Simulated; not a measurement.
## Run report: GeSb₄Te₇, geometry relaxation (part 2 of 2)

The same run, continued: GeSb₄Te₇ (12 atoms in the cell); DFT, PBE-D3(BJ), plane waves, PAW, no spin polarisation; cutoff 420 eV, 6×6×2 k-mesh, Fermi–Dirac smearing of 0.02 eV. The structure derives from a Materials Project entry.

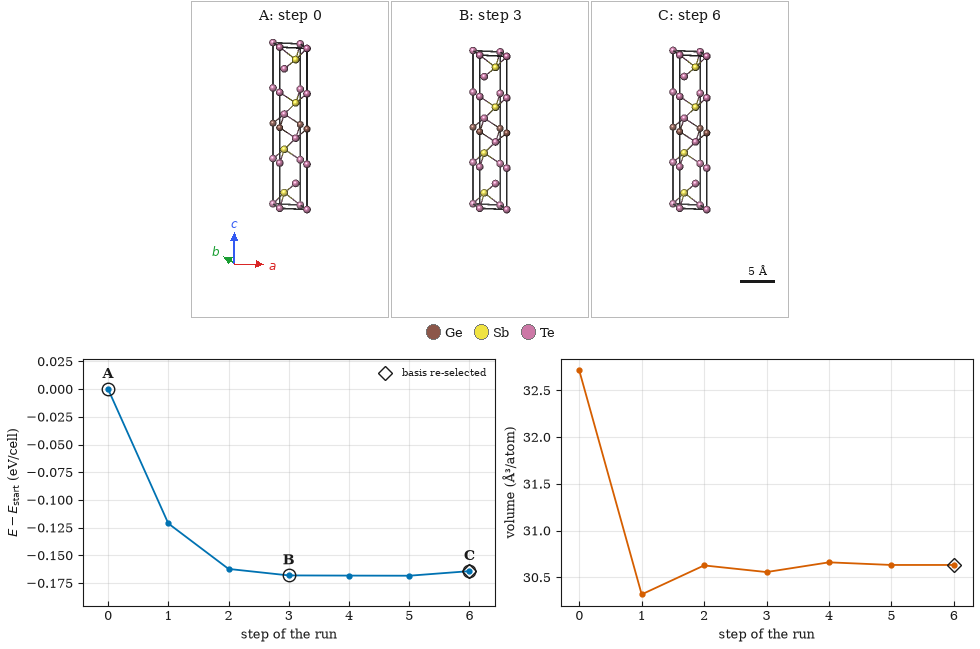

Fig. 1: Frames of the relaxation (ball-and-stick view of the cell of the calculation, seen slightly off an axis) above the curves, on which the letters mark them (the first geometry is step 0 here and step 1 in the log).

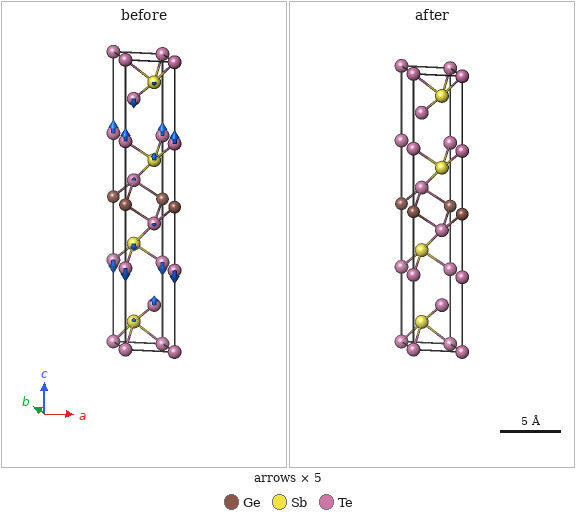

Fig. 2: Before (left) and after (right) the relaxation, at one scale (ball-and-stick view of the cell of the calculation, seen slightly off an axis). The blue arrows give the displacements (without the part carried along by the change of the cell), magnified 5 times. The largest moves relative to the cell, 0.24 Å, are those of Te8 and Te12. By element the largest moves are Te 0.24 Å, Sb 0.13 Å. Ge stays in place. The drawn cell changes as follows: a = b 4.289 → 4.255 Å (−0.8 %), c 24.638 → 23.442 Å (−4.9 %); the volume changes by −6.4 %. Among the contacts that change: Sb2–Te11 3.182 → 3.147 Å, Ge1–Te10 2.998 → 2.967 Å, Sb3–Te9 3.190 → 3.162 Å, Sb2–Te6 3.006 → 3.000 Å. The space group stays P-3m1 (No. 164). After 5 geometry steps the energy has fallen by 0.168 eV per cell of the calculation. The largest force component goes from 0.12 to 0.0014 eV/Å. Pressure: −1.37 GPa at the start and 0.00 GPa at the end. A last SCF at the same geometry on a re-selected plane-wave basis shifts the energy by +4.1 meV per cell of the calculation. (Atoms are counted from 1 in the order of the input.)

```
basis re-selected at this cell: Δ(F+E_penalty+E_count) = +4.132e-3 eV, ΔP = -0.000 GPa vs the last step (what re-selecting the basis moved, of the pressure what is left beyond the Pulay correction that the steps carried, after the strain that the cell walked since its last selection, with what the two solves' SCF thresholds leave and, on support functions, any second-order correction that the steps lacked; it is no measure of the basis error at this ecutwfc). The dense FFT grid was sized anew with the basis: this SCF ran on 30×30×160 points, the steps before it on 30×30×180, so part of this shift can come from that change (see relax.cell in the input reference). This SCF's stress stands 3.63e-3 GPa from its target on what of the cell is left free (relax.cell.stress_tol is 5.00e-2 GPa) and its largest allowed force component is 1.38e-3 eV/Å (relax.f_tol is 5.00e-3 eV/Å): within both
SCF converged after 7 iterations
Free energy (F): -79099.341837 eV
Harris-Foulkes:  -79099.341837 eV  (|F-HF|=5.82e-11)
Internal energy: -79099.341372 eV  (E = F + TS)
E sigma→0 (E₀):  -79099.341605 eV
Entropy (-TS):   -0.000465 eV (-0.039 meV/atom)
Fermi energy:    9.931790 eV
--- Per-component energies (eV) ---
  E_band       = -2587.606419
  E_kinetic    = 2199.536811
  E_local      = -17687.253226  (includes V_loc(G=0)·N_el)
  E_nonlocal   = -313.047152
  E_hartree    = 9660.947841
  E_xc         = -1500.245591
  E_vxc        = -1179.086967  (∫ρ·V_xc dr)
  E_paw        = -52946.262073  (= ΣΔE_a)
  E_vpaw       = -4929.650280  (= ΣTr[D̂ρ^β])
  E_aug_tail   = -0.000952  (compensation charges beyond the density's cutoff)
  E_ewald      = -18507.624752
  E_disp       = -5.392279  (pairwise vdW)
  E_smearing   = -0.000465  (= −TS)
  E_closure    = 0.000000  (closes the sum)
  Σ components = -79099.341837   (vs F -79099.341837, Δ=0.00e0)
--- Forces (eV/Å), atoms counted from 1 ---
  atom   1  Ge     0.00000000    -0.00000000     0.00000000
  atom   2  Sb     0.00000000     0.00000000     0.00077996
  atom   3  Sb     0.00000000    -0.00000000     0.00138018
  atom   4  Sb     0.00000000    -0.00000000    -0.00077996
  atom   5  Sb    -0.00000000     0.00000000    -0.00138018
  atom   6  Te     0.00000000     0.00000000    -0.00083743
  atom   7  Te    -0.00000000     0.00000000     0.00083743
  atom   8  Te    -0.00000000     0.00000000     0.00093514
  atom   9  Te     0.00000000     0.00000000    -0.00050053
  atom  10  Te    -0.00000000     0.00000000     0.00050053
  atom  11  Te     0.00000000     0.00000000     0.00000000
  atom  12  Te     0.00000000     0.00000000    -0.00093514
  max |Σ_I F_I| component: 8.53e-18 eV/Å
--- Stress (GPa, compression-positive) ---
        0.000762      -0.000000      -0.000000
       -0.000000       0.000762       0.000000
       -0.000000       0.000000      -0.003631
  P = ⅓ Tr σ = -0.0007 GPa (-0.007 kbar)
--- Relaxed structure (6 steps of the walk, 6 accepted, 1 SCFs on fresh bases) ---
  F+E_penalty+E_count = -79099.34183686 eV   max|allowed force component| = 1.380e-3 eV/Å   (the final SCF, on the basis selected at the relaxed cell)
  cell:  # Å, volume = 367.5915 Å³
    - [4.255187952471494, 9.777864231707815e-34, -1.793126428487222e-17]
    - [-2.127593976235747, 3.6851008647178034, 8.965632142436117e-18]
    - [-1.0299733993112212e-16, 4.3203183259823885e-32, 23.442143490287698]
  atoms:
    - { symbol: Ge, position: [0.0, 2.3943220135826723e-35, 0.5] }
    - { symbol: Sb, position: [0.6666666666666667, 0.33333333333333337, 0.9161089866392169] }
    - { symbol: Sb, position: [0.33333333333333337, 0.6666666666666667, 0.34413817566375277] }
    - { symbol: Sb, position: [0.33333333333333337, 0.6666666666666667, 0.08389101336078314] }
    - { symbol: Sb, position: [0.6666666666666667, 0.33333333333333337, 0.6558618243362473] }
    - { symbol: Te, position: [0.33333333333333337, 0.6666666666666667, 0.8426454185321308] }
    - { symbol: Te, position: [0.6666666666666667, 0.33333333333333337, 0.15735458146786893] }
    - { symbol: Te, position: [4.262332904274664e-18, 3.75260468970922e-33, 0.7290039575427566] }
    - { symbol: Te, position: [0.6666666666666667, 0.33333333333333337, 0.4290274578691955] }
    - { symbol: Te, position: [0.33333333333333337, 0.6666666666666667, 0.5709725421308045] }
    - { symbol: Te, position: [-2.4980498593984015e-34, 2.6103510674398446e-35, 3.667139925939983e-20] }
    - { symbol: Te, position: [-4.262332904274661e-18, -3.3677129254205036e-33, 0.2709960424572434] }
```

**Trajectory as extended XYZ (Å, eV, eV/Å), 7 frames, from step=1 to step=7**
```
12
Lattice="4.2893 0.0000 0.0000 -2.1446 3.7146 0.0000 0.0000 0.0000 24.6378" Properties=species:S:1:pos:R:3:forces:R:3 step=1 energy=-79099.17761 pressure_GPa=-1.37
Ge    0.0000    0.0000   12.3189    0.0000   0.0000   0.0000
Sb    2.1446    1.2382   22.6396    0.0000   0.0000   0.1213
Sb    0.0000    2.4764    8.6171    0.0000   0.0000   0.0661
Sb    0.0000    2.4764    1.9982    0.0000   0.0000  -0.1213
Sb    2.1446    1.2382   16.0207    0.0000   0.0000  -0.0661
Te    0.0000    2.4764   20.9355    0.0000   0.0000  -0.0961
Te    2.1446    1.2382    3.7023    0.0000   0.0000   0.0961
Te    0.0000    0.0000   17.7140    0.0000   0.0000   0.0978
Te    2.1446    1.2382   10.6286    0.0000   0.0000  -0.0077
Te    0.0000    2.4764   14.0092    0.0000   0.0000   0.0077
Te    0.0000    0.0000    0.0000    0.0000   0.0000   0.0000
Te    0.0000    0.0000    6.9238    0.0000   0.0000  -0.0978
12
Lattice="4.1923 0.0000 0.0000 -2.0962 3.6307 0.0000 0.0000 0.0000 23.9021" Properties=species:S:1:pos:R:3:forces:R:3 step=2 energy=-79099.29883 pressure_GPa=0.65
Ge    0.0000    0.0000   11.9511    0.0000   0.0000   0.0000
Sb    2.0962    1.2102   21.9238    0.0000   0.0000  -0.1835
Sb    0.0000    2.4204    8.2803    0.0000   0.0000  -0.1737
Sb    0.0000    2.4204    1.9783    0.0000   0.0000   0.1835
Sb    2.0962    1.2102   15.6218    0.0000   0.0000   0.1737
Te    0.0000    2.4204   20.1557    0.0000   0.0000   0.0878
Te    2.0962    1.2102    3.7464    0.0000   0.0000  -0.0878
Te    0.0000    0.0000   17.3741    0.0000   0.0000  -0.0308
Te    2.0962    1.2102   10.2684    0.0000   0.0000   0.0911
Te    0.0000    2.4204   13.6337    0.0000   0.0000  -0.0911
Te    0.0000    0.0000    0.0000    0.0000   0.0000   0.0000
Te    0.0000    0.0000    6.5280    0.0000   0.0000   0.0308
12
Lattice="4.2349 0.0000 0.0000 -2.1175 3.6676 0.0000 0.0000 0.0000 23.6631" Properties=species:S:1:pos:R:3:forces:R:3 step=3 energy=-79099.33984 pressure_GPa=0.19
Ge    0.0000    0.0000   11.8315    0.0000   0.0000   0.0000
Sb    2.1175    1.2225   21.6912    0.0000   0.0000  -0.0159
Sb    0.0000    2.4450    8.1677    0.0000   0.0000  -0.0082
Sb    0.0000    2.4450    1.9719    0.0000   0.0000   0.0159
Sb    2.1175    1.2225   15.4953    0.0000   0.0000   0.0082
Te    0.0000    2.4450   19.9616    0.0000   0.0000  -0.0270
Te    2.1175    1.2225    3.7014    0.0000   0.0000   0.0270
Te    0.0000    0.0000   17.2164    0.0000   0.0000   0.0317
Te    2.1175    1.2225   10.1647    0.0000   0.0000  -0.0045
Te    0.0000    2.4450   13.4983    0.0000   0.0000   0.0045
Te    0.0000    0.0000    0.0000    0.0000   0.0000   0.0000
Te    0.0000    0.0000    6.4467    0.0000   0.0000  -0.0317
12
Lattice="4.2519 0.0000 0.0000 -2.1259 3.6822 0.0000 0.0000 0.0000 23.4203" Properties=species:S:1:pos:R:3:forces:R:3 step=4 energy=-79099.34569 pressure_GPa=0.11
Ge    0.0000    0.0000   11.7102    0.0000   0.0000   0.0000
Sb    2.1259    1.2274   21.4531    0.0000   0.0000   0.0185
Sb    0.0000    2.4548    8.0519    0.0000   0.0000   0.0276
Sb    0.0000    2.4548    1.9672    0.0000   0.0000  -0.0185
Sb    2.1259    1.2274   15.3684    0.0000   0.0000  -0.0276
Te    0.0000    2.4548   19.7327    0.0000   0.0000  -0.0127
Te    2.1259    1.2274    3.6876    0.0000   0.0000   0.0127
Te    0.0000    0.0000   17.0813    0.0000   0.0000   0.0113
Te    2.1259    1.2274   10.0451    0.0000   0.0000  -0.0040
Te    0.0000    2.4548   13.3752    0.0000   0.0000   0.0040
Te    0.0000    0.0000    0.0000    0.0000   0.0000   0.0000
Te    0.0000    0.0000    6.3390    0.0000   0.0000  -0.0113
12
Lattice="4.2566 0.0000 0.0000 -2.1283 3.6863 0.0000 0.0000 0.0000 23.4480" Properties=species:S:1:pos:R:3:forces:R:3 step=5 energy=-79099.34585 pressure_GPa=-0.03
Ge    0.0000    0.0000   11.7240    0.0000   0.0000   0.0000
Sb    2.1283    1.2288   21.4816    0.0000   0.0000   0.0024
Sb    0.0000    2.4575    8.0710    0.0000   0.0000   0.0040
Sb    0.0000    2.4575    1.9664    0.0000   0.0000  -0.0024
Sb    2.1283    1.2288   15.3770    0.0000   0.0000  -0.0040
Te    0.0000    2.4575   19.7603    0.0000   0.0000  -0.0045
Te    2.1283    1.2288    3.6877    0.0000   0.0000   0.0045
Te    0.0000    0.0000   17.0906    0.0000   0.0000   0.0057
Te    2.1283    1.2288   10.0610    0.0000   0.0000  -0.0035
Te    0.0000    2.4575   13.3870    0.0000   0.0000   0.0035
Te    0.0000    0.0000    0.0000    0.0000   0.0000   0.0000
Te    0.0000    0.0000    6.3574    0.0000   0.0000  -0.0057
12
Lattice="4.2552 0.0000 0.0000 -2.1276 3.6851 0.0000 0.0000 0.0000 23.4421" Properties=species:S:1:pos:R:3:forces:R:3 step=6 energy=-79099.34597 pressure_GPa=-0.00
Ge    0.0000    0.0000   11.7211    0.0000   0.0000   0.0000
Sb    2.1276    1.2284   21.4756    0.0000   0.0000   0.0008
Sb    0.0000    2.4567    8.0673    0.0000   0.0000   0.0014
Sb    0.0000    2.4567    1.9666    0.0000   0.0000  -0.0008
Sb    2.1276    1.2284   15.3748    0.0000   0.0000  -0.0014
Te    0.0000    2.4567   19.7534    0.0000   0.0000  -0.0007
Te    2.1276    1.2284    3.6887    0.0000   0.0000   0.0007
Te    0.0000    0.0000   17.0894    0.0000   0.0000   0.0008
Te    2.1276    1.2284   10.0573    0.0000   0.0000  -0.0006
Te    0.0000    2.4567   13.3848    0.0000   0.0000   0.0006
Te    0.0000    0.0000    0.0000    0.0000   0.0000   0.0000
Te    0.0000    0.0000    6.3527    0.0000   0.0000  -0.0008
12
Lattice="4.2552 0.0000 0.0000 -2.1276 3.6851 0.0000 0.0000 0.0000 23.4421" Properties=species:S:1:pos:R:3:forces:R:3 step=7 energy=-79099.34184 pressure_GPa=-0.00
Ge    0.0000    0.0000   11.7211    0.0000   0.0000   0.0000
Sb    2.1276    1.2284   21.4756    0.0000   0.0000   0.0008
Sb    0.0000    2.4567    8.0673    0.0000   0.0000   0.0014
Sb    0.0000    2.4567    1.9666    0.0000   0.0000  -0.0008
Sb    2.1276    1.2284   15.3748    0.0000   0.0000  -0.0014
Te    0.0000    2.4567   19.7534    0.0000   0.0000  -0.0008
Te    2.1276    1.2284    3.6887    0.0000   0.0000   0.0008
Te    0.0000    0.0000   17.0894    0.0000   0.0000   0.0009
Te    2.1276    1.2284   10.0573    0.0000   0.0000  -0.0005
Te    0.0000    2.4567   13.3848    0.0000   0.0000   0.0005
Te    0.0000    0.0000    0.0000    0.0000   0.0000   0.0000
Te    0.0000    0.0000    6.3527    0.0000   0.0000  -0.0009
```

The run was set up as follows.

**Input file**
```yaml
crystal:
  lattice:
    - [4.2893002584, 0.0, 0.0]
    - [-2.1446501292, 3.7146429882, 0.0]
    - [0.0, 0.0, 24.63777845]
  atoms:
    - { symbol: Ge, position: [0.0, 0.0, 0.5] }
    - { symbol: Sb, position: [0.66666667, 0.33333333, 0.91889862] }
    - { symbol: Sb, position: [0.33333333, 0.66666667, 0.3497515] }
    - { symbol: Sb, position: [0.33333333, 0.66666667, 0.08110138] }
    - { symbol: Sb, position: [0.66666667, 0.33333333, 0.6502485] }
    - { symbol: Te, position: [0.33333333, 0.66666667, 0.84973187] }
    - { symbol: Te, position: [0.66666667, 0.33333333, 0.15026813] }
    - { symbol: Te, position: [0.0, 0.0, 0.71897829] }
    - { symbol: Te, position: [0.66666667, 0.33333333, 0.4313943] }
    - { symbol: Te, position: [0.33333333, 0.66666667, 0.5686057] }
    - { symbol: Te, position: [0.0, 0.0, 0.0] }
    - { symbol: Te, position: [0.0, 0.0, 0.28102171] }
kpoints:
  mp_grid: { grid: [6, 6, 2] }
hamiltonian:
  xc: pbe
  dispersion: d3bj
scf:
  occupations: { method: fermi_dirac, width: 0.02 }
relax:
  f_tol: 0.005
  cell: {}
```

Launched with:
```bash
dft run input.yaml --threads 4 --pin off --max-ram 7372MiB --backend cpu --events-out ev --progress --plain --runs-dir out
```

**Results in brief**

```json
{"quantity": "outcome", "value": "converged"}
{"quantity": "space group (tolerance 0.01 Å)", "value": "P-3m1 (164)"}
{"quantity": "electrons treated", "value": "186"}
{"quantity": "free energy", "value": "−79099.3418 eV"}
{"quantity": "Fermi energy", "value": "9.932 eV"}
{"quantity": "pressure", "value": "0.00 GPa"}
{"quantity": "final volume", "value": "367.59 Å³"}
{"quantity": "largest force (length of the vector) at the end", "value": "0.001 eV/Å"}
{"quantity": "final cell", "value": "a = 4.255 Å, b = 4.255 Å, c = 23.442 Å, α = 90.00°, β = 90.00°, γ = 120.00°"}
{"quantity": "hardware", "value": "4 threads of Arm Neoverse V2, 24 GiB of memory available, shared host"}
{"quantity": "wall time", "value": "48 s (CPU time 3.1 min)"}
{"quantity": "peak memory", "value": "1.5 GiB"}
```
